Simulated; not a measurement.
**SiO₂: density, localisation and related maps**

Input file:

```
crystal:
  lattice:
    - [0.0, 9.59421703, 7.48064519]
    - [4.62356133, 0.0, 7.48064519]
    - [4.62356133, 9.59421703, 0.0]
  atoms:
    - { symbol: Si, position: [0.86987884, 0.85827206, 0.48750052] }
    - { symbol: Si, position: [0.85827206, 0.86987884, 0.78434858] }
    - { symbol: Si, position: [0.51249948, 0.21565142, 0.13012116] }
    - { symbol: Si, position: [0.21565142, 0.51249948, 0.14172794] }
    - { symbol: Si, position: [0.01030939, 0.30915445, 0.35130448] }
    - { symbol: Si, position: [0.30915445, 0.01030939, 0.32923168] }
    - { symbol: Si, position: [0.64869552, 0.67076832, 0.98969061] }
    - { symbol: Si, position: [0.67076832, 0.64869552, 0.69084555] }
    - { symbol: Si, position: [0.41387207, 0.58636247, 0.75029774] }
    - { symbol: Si, position: [0.58636247, 0.41387207, 0.24946772] }
    - { symbol: Si, position: [0.24970226, 0.75053228, 0.58612793] }
    - { symbol: Si, position: [0.75053228, 0.24970226, 0.41363753] }
    - { symbol: O, position: [0.39625612, 0.39625612, 0.10374388] }
    - { symbol: O, position: [0.89625612, 0.89625612, 0.60374388] }
    - { symbol: O, position: [0.14046492, 0.38188068, 0.18547257] }
    - { symbol: O, position: [0.38188068, 0.14046492, 0.29218183] }
    - { symbol: O, position: [0.81452743, 0.70781817, 0.85953508] }
    - { symbol: O, position: [0.70781817, 0.81452743, 0.61811932] }
    - { symbol: O, position: [0.50418742, 0.6880661, 0.72733551] }
    - { symbol: O, position: [0.6880661, 0.50418742, 0.08041097] }
    - { symbol: O, position: [0.27266449, 0.91958903, 0.49581258] }
    - { symbol: O, position: [0.91958903, 0.27266449, 0.3119339] }
    - { symbol: O, position: [0.80944213, 0.03897892, 0.42088911] }
    - { symbol: O, position: [0.03897892, 0.80944213, 0.73068984] }
    - { symbol: O, position: [0.57911089, 0.26931016, 0.19055787] }
    - { symbol: O, position: [0.26931016, 0.57911089, 0.96102108] }
    - { symbol: O, position: [0.62461854, 0.62461854, 0.87538146] }
    - { symbol: O, position: [0.12461854, 0.12461854, 0.37538146] }
    - { symbol: O, position: [0.85350096, 0.45962412, 0.54037588] }
    - { symbol: O, position: [0.45962412, 0.85350096, 0.14649904] }
    - { symbol: O, position: [0.30635981, 0.70405391, 0.69364019] }
    - { symbol: O, position: [0.70405391, 0.30635981, 0.29594609] }
    - { symbol: O, position: [0.0599589, 0.68777027, 0.31222973] }
    - { symbol: O, position: [0.68777027, 0.0599589, 0.9400411] }
    - { symbol: O, position: [0.57305324, 0.37977258, 0.62022742] }
    - { symbol: O, position: [0.37977258, 0.57305324, 0.42694676] }
kpoints:
  mp_grid: { grid: [3, 3, 3] }
scf:
  occupations: { method: fermi_dirac, width: 0.02 }
hamiltonian:
  xc: pbe
  pseudopotentials: { kind: paw }
output:
  forces: true
  stress: true
  populations: true
  efg: { quadrupole_moments_barn: { O: -0.02558 }, contact_densities: true }
  write_density: true
  write_potential: true
  elf: true
  volumetric_format: npy
```

Command:

```sh
dft run input.yaml --threads 1 --pin off --max-ram 2560MiB --backend cpu --events-out ev --progress --plain --runs-dir out
```

Space group Fmm2; a structure from a database of computed crystals, not necessarily the ambient phase; not relaxed (largest force 0.4 eV/Å); computed pressure about 4 GPa in this cell.

Level of theory: DFT, PBE, plane-wave PAW, default files, scalar-relativistic.

In a PAW calculation such maps are meaningful between the atoms, not at the nuclei.

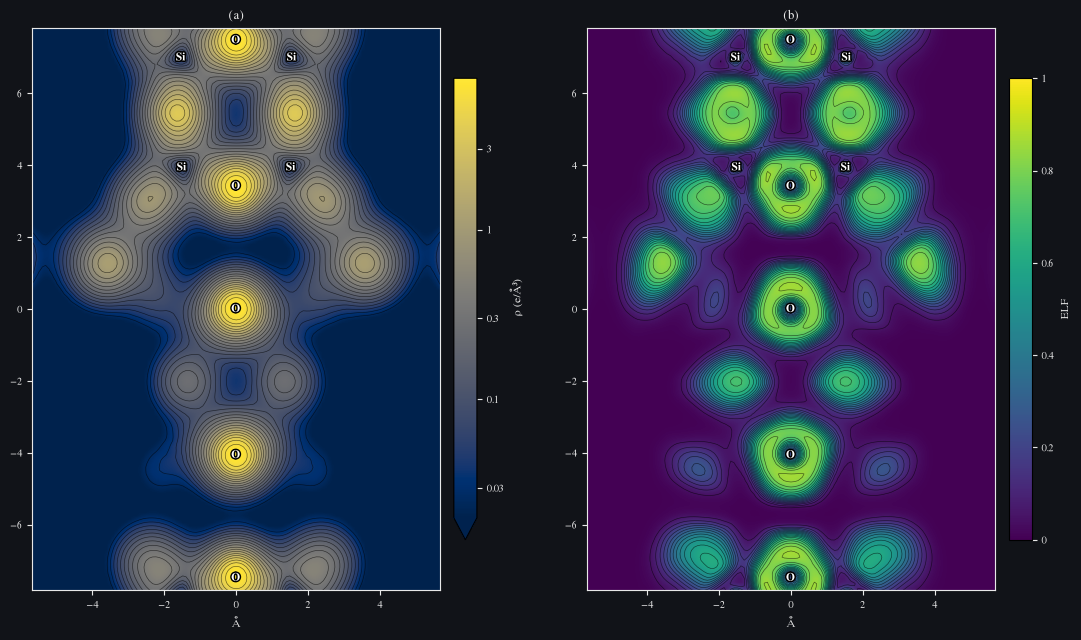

Figure 1. (a) valence electron density; (b) electron localisation function on the (11̄0) plane of the calculation cell.

Question: Read the bonding off the picture.

Answer: The plane passes through Si and O nuclei. Atoms just off the plane (Si, 0.7 Å away and O, 0.4 Å away) can leave unmarked features too. Si–O (1.62 Å): ρ at the midpoint is about 1.2 e/Å³; the ELF peaks at about 0.85 between the atoms; a polar covalent bond. The density dies away to nearly zero in the voids. The ELF also peaks beside O, away from the bonds: lone-pair regions.

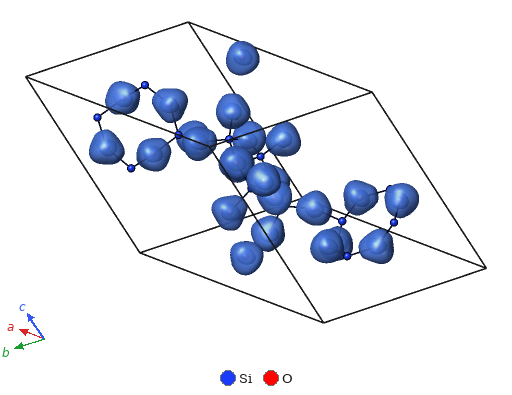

Figure 2. Isosurface of the electron localisation function at 0.75 (blue), seen at an oblique angle. Core shells and regions of very low density are left out. Sticks mark near contacts.

Question: Where are the electrons localised?

Answer: The ELF exceeds this value in 24 regions on O in which the atom's valence shell and bonds are merged, counted in one cell of 36 atoms. Any copies at cell faces, edges or corners count once. Profiles from the grid: Si–O (1.60 Å): the ELF peaks at about 0.85 between the atoms: a shared but strongly polarised pair.

Question: Metal or insulator at this level of theory?

Answer: It is gapped, with a Kohn–Sham gap of 5.7 eV on the k-point mesh (the band edges may lie off the mesh, which would make the gap smaller).

Timing: the run behind this (36 atoms in its input) took 94 s of wall time on one thread of Intel Xeon Platinum 8488C (Sapphire Rapids). The host was shared with other jobs. The program was a development build.
